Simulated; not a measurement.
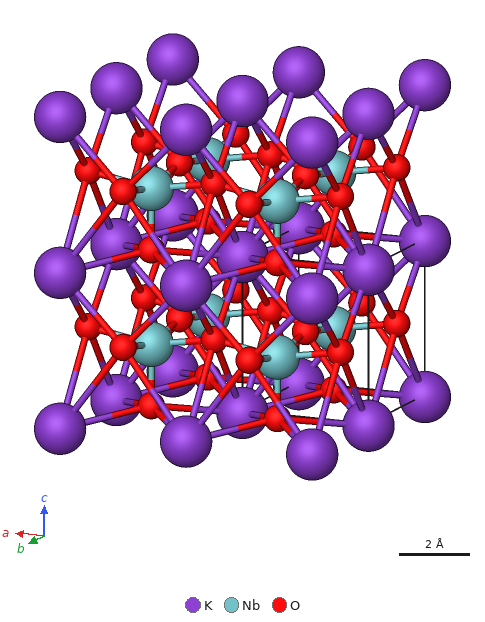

*The structure (ball-and-stick view of the cell of the calculation, repeated 2 × 2 × 2, seen at an oblique angle).*

KNbO₃: single-point calculation

KNbO₃ (P4mm, 5 atoms in the cell), computed with DFT, PBE, plane waves, norm-conserving potentials, no spin polarisation.

The structure derives from an entry of the Crystallography Open Database.

## The input
```yaml
crystal:
  lattice:
    - [3.9479557458, 0.0, 0.0]
    - [0.0, 3.9479557458, 0.0]
    - [0.0, 0.0, 4.5789677216]
  atoms:
    - { symbol: K, position: [0.0, 0.0, -0.0142721385] }
    - { symbol: Nb, position: [0.5, 0.5, 0.4760917067] }
    - { symbol: O, position: [0.5, 0.5, 0.0830422376] }
    - { symbol: O, position: [0.5, 0.0, 0.548569097] }
    - { symbol: O, position: [0.0, 0.5, 0.548569097] }
kpoints:
  mp_grid: { grid: [8, 8, 8], shift: [0.5, 0.5, 0.5] }
hamiltonian:
  xc: pbe
  pseudopotentials: { kind: nc, accuracy: standard }
scf:
  occupations: { method: gaussian, width: 0.02 }
output:
  forces: true
  eigenvalues: true
  stress: true
```

Run on 1 thread of Arm Neoverse V1, 24 GiB of memory available, shared host.

Command:
```bash
dft run input.yaml --threads 1 --pin off --max-ram 2560MiB --backend cpu --events-out ev --progress --plain --runs-dir out
```

## Log
```
Engine: dft, aarch64-unknown-linux-gnu
Pseudopotentials: kind: nc
Pseudopotential: K, nc, valence charge 9, recommended cutoff 1006.821291 eV (normal), K.nc.paw (PseudoDojo's, or run here from an input of PseudoDojo's; its table is named by hamiltonian.pseudopotentials.accuracy)
Pseudopotential: Nb, nc, valence charge 13, recommended cutoff 1115.666836 eV (normal), Nb.nc.paw (PseudoDojo's, or run here from an input of PseudoDojo's; its table is named by hamiltonian.pseudopotentials.accuracy)
Pseudopotential: O, nc, valence charge 6, recommended cutoff 1142.878222 eV (normal), O.nc.paw (PseudoDojo's, or run here from an input of PseudoDojo's; its table is named by hamiltonian.pseudopotentials.accuracy)
Functional definition: PBE
  parameter kappa = 0.804
  parameter beta = 0.06672455060314922
  exchange = pbe_x(kappa = kappa, mu = beta*pi^2/3)
  correlation = pbe_c(beta = beta)
Crystal: 5 atoms, lattice volume = 71.369 Å³
Basis set: ecut = 1142.878222 eV, 6269 PW (Γ), exchange–correlation on 90×90×108 points (8 copies of the dense FFT grid, shifted against one another)
Bands: 25, of which v1, the nominal top of the filled ones, is band 20 counted from 1 (19 counted from 0)
Symmetry: 8 space group operations
Space group: P4mm (ITA 99), of the structure as read, at distance tolerance 4.1e-5 Å
k-points: 40 of 512 (time reversal used)
Non-local potential: K, projectors of the file, l = 0: 2, l = 1: 2, l = 2: 2
Non-local potential: Nb, projectors of the file, l = 0: 2, l = 1: 2, l = 2: 2
Non-local potential: O, projectors of the file, l = 0: 2, l = 1: 2, l = 2: 1
Initial density: superposition of atomic densities (chi_scale 0.1, normalization cell, long waves kept (reshape's long-wave potential 0.01 eV rms))
Initial wavefunctions: pseudopotential atomic-orbital guess
Functional: x = pbe(κ = 0.804, μ = 0.2195149727645171), c = pbe(β = 0.06672455060314922)
SCF iter   1: F=—  HF=-3870.456765 eV  |F-HF|=—  |Δ(HF+E_count)|=         —  Δρ=7.33e-2  dr2=5.12e0  ethr=3.10e-3  ⟨swp⟩=11.8  Hψ=6988  notcnv=0
preconditioner: auto → Resta (q_TF=auto, 2.477 Å⁻¹)  ε∞=4.2  [insulator: Δε(μ)=3.447 eV  Ē_g=13.431 eV  σ=0.020 eV  W_gap=1.00  n_scr=18 (ndim 8)  ℏωp=24.1 eV  f_vac=0.000  D(μ)=0.00/eV (n_scr^D=0)  ε∞_Penn≈4.2]
SCF iter   2: F=—  HF=-3869.153159 eV  |F-HF|=—  |Δ(HF+E_count)|=    1.30e0  Δρ=4.07e-2  dr2=8.90e-1  ethr=3.10e-3  ⟨swp⟩=3.3  Hψ=2281  notcnv=0  defer=40
SCF iter   3: F=—  HF=-3868.928380 eV  |F-HF|=—  |Δ(HF+E_count)|=   2.25e-1  Δρ=1.66e-2  dr2=2.68e-1  ethr=2.23e-3  ⟨swp⟩=2.7  Hψ=1756  notcnv=0
automatic band count: iteration 3 solves 24 bands in place of 25: the levels show a gap, and the empty bands left out lie too high to hold charge; the band table lists the bands solved (type scf.n_extra_bands for more)
SCF iter   4: F=—  HF=-3868.864753 eV  |F-HF|=—  |Δ(HF+E_count)|=   6.36e-2  Δρ=5.60e-3  dr2=1.95e-2  ethr=6.70e-4  ⟨swp⟩=4.2  Hψ=1995  notcnv=0
SCF iter   5: F=—  HF=-3868.868627 eV  |F-HF|=—  |Δ(HF+E_count)|=   3.87e-3  Δρ=5.61e-3  dr2=1.99e-2  ethr=4.88e-5  ⟨swp⟩=3.5  Hψ=2130  notcnv=0
SCF iter   6: F=—  HF=-3868.865318 eV  |F-HF|=—  |Δ(HF+E_count)|=   3.31e-3  Δρ=1.01e-3  dr2=5.03e-4  ethr=4.88e-5  ⟨swp⟩=2.5  Hψ=1649  notcnv=0
SCF iter   7: F=—  HF=-3868.865368 eV  |F-HF|=—  |Δ(HF+E_count)|=   5.02e-5  Δρ=2.65e-4  dr2=4.88e-5  ethr=1.26e-6  ⟨swp⟩=2.1  Hψ=1579  notcnv=0
SCF iter   8: F=—  HF=-3868.865453 eV  |F-HF|=—  |Δ(HF+E_count)|=   8.57e-5  Δρ=7.36e-5  dr2=3.32e-6  ethr=1.22e-7  ⟨swp⟩=2.6  Hψ=1543  notcnv=0
SCF iter   9: F=—  HF=-3868.865454 eV  |F-HF|=—  |Δ(HF+E_count)|=   1.64e-7  Δρ=1.91e-5  dr2=1.79e-7  ethr=8.30e-9  ⟨swp⟩=2.6  Hψ=1598  notcnv=0
SCF iter  10: F=-3868.865454 eV  HF=-3868.865454 eV  |F-HF|=1.30e-9  |Δ(HF+E_count)|=   3.34e-8  Δρ=2.33e-6  dr2=4.21e-9  ethr=2.50e-10  ⟨swp⟩=8.0  Hψ=5898  notcnv=0
SCF 1 converged in 10 iterations: F = -3868.865454 eV  dr2 = 4.21e-9
```

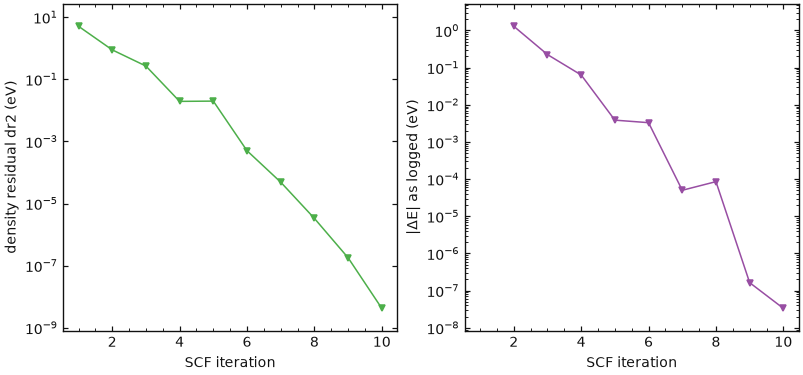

*Convergence of the self-consistent field: density residual dr2 and size of the energy change against the SCF iteration.*

The residual falls almost steadily, with no more than small rises.

```
SCF converged after 10 iterations
Free energy (F): -3868.865454 eV
Harris-Foulkes:  -3868.865454 eV  (|F-HF|=1.30e-9)
Internal energy: -3868.865454 eV  (E = F + TS)
E sigma→0 (E₀):  -3868.865454 eV
Fermi energy:    8.304058 eV
--- Per-component energies (eV) ---
  E_band       = -271.304349
  E_kinetic    = 1668.015085
  E_local      = -2992.116810  (includes V_loc(G=0)·N_el)
  E_nonlocal   = 120.738830
  E_hartree    = 871.401922
  E_xc         = -870.665273
  E_vxc        = -810.745937  (∫ρ·V_xc dr)
  E_ewald      = -2666.239207
  E_smearing   = -0.000000  (= −TS)
  E_closure    = 0.000000  (closes the sum)
  Σ components = -3868.865454   (vs F -3868.865454, Δ=0.00e0)
--- Forces (eV/Å), atoms counted from 1 ---
  atom   1  K      0.00000000     0.00000000    -0.00341067
  atom   2  Nb     0.00000000     0.00000000    -0.00978044
  atom   3  O     -0.00000000     0.00000000     0.02818158
  atom   4  O     -0.00000000     0.00000000    -0.00750896
  atom   5  O      0.00000000     0.00000000    -0.00750896
  max |Σ_I F_I| component: 2.74e-5 eV/Å
--- Stress (GPa, compression-positive) ---
       -0.835277       0.000000      -0.000000
        0.000000      -0.835277       0.000000
       -0.000000       0.000000      -0.802033
  P = ⅓ Tr σ = -0.8242 GPa (-8.242 kbar)
--- Band table (eV; the first three rows and the last of 40) ---
  k-point 0: bands = ["-47.5588", "-23.9494", "-23.6195", "-23.6193", "-20.4424", "-9.7373", "-9.3367", "-9.1021", "-3.9804", "-3.9292", "-3.9140", "4.3252", "4.3512", "4.7088", "5.1871", "5.2600", "5.2871", "5.8611", "6.2436", "6.4733", "9.2733", "10.7767", "10.8289", "12.5806"]
  k-point 1: bands = ["-47.5588", "-23.9557", "-23.6193", "-23.6192", "-20.4403", "-9.7328", "-9.3351", "-9.0512", "-3.9536", "-3.9291", "-3.9102", "3.9149", "4.2539", "4.3624", "5.2063", "5.2920", "5.4852", "5.8252", "6.2578", "6.4739", "9.2843", "10.9404", "11.0050", "13.2028"]
  k-point 2: bands = ["-47.5587", "-23.9646", "-23.6190", "-23.6189", "-20.4373", "-9.7314", "-9.3329", "-8.9716", "-3.9288", "-3.9231", "-3.8972", "3.3181", "4.1349", "4.1867", "5.2128", "5.3183", "5.5361", "5.7744", "6.2809", "6.4768", "9.2997", "11.1836", "11.2596", "13.4479"]
  k-point 39: bands = ["-47.5535", "-23.9572", "-23.7470", "-23.7469", "-20.4075", "-8.8907", "-8.5642", "-8.5461", "-4.1221", "-4.1109", "-4.0303", "2.2576", "2.7073", "3.2133", "3.4678", "3.7381", "3.7522", "6.5121", "6.5307", "7.3348", "11.8982", "11.9176", "12.2429", "14.4196"]
```

## Results in brief

- outcome: converged
- space group (tolerance 0.01 Å): P4mm (99)
- electrons treated: 40
- free energy: −3868.8655 eV
- Fermi energy: 8.304 eV
- gap on the k-point mesh: 1.94 eV
- pressure: −0.82 GPa
- largest force (length of the vector): 0.028 eV/Å
- wall time: 33 s
- peak memory: 0.46 GiB

## Notes

Settings chosen away from the usual ones: kpoints.mp_grid.shift set to [0.5, 0.5, 0.5]; hamiltonian.pseudopotentials set to {"kind": "nc", "accuracy": "standard"}; basis.ecutwfc removed.
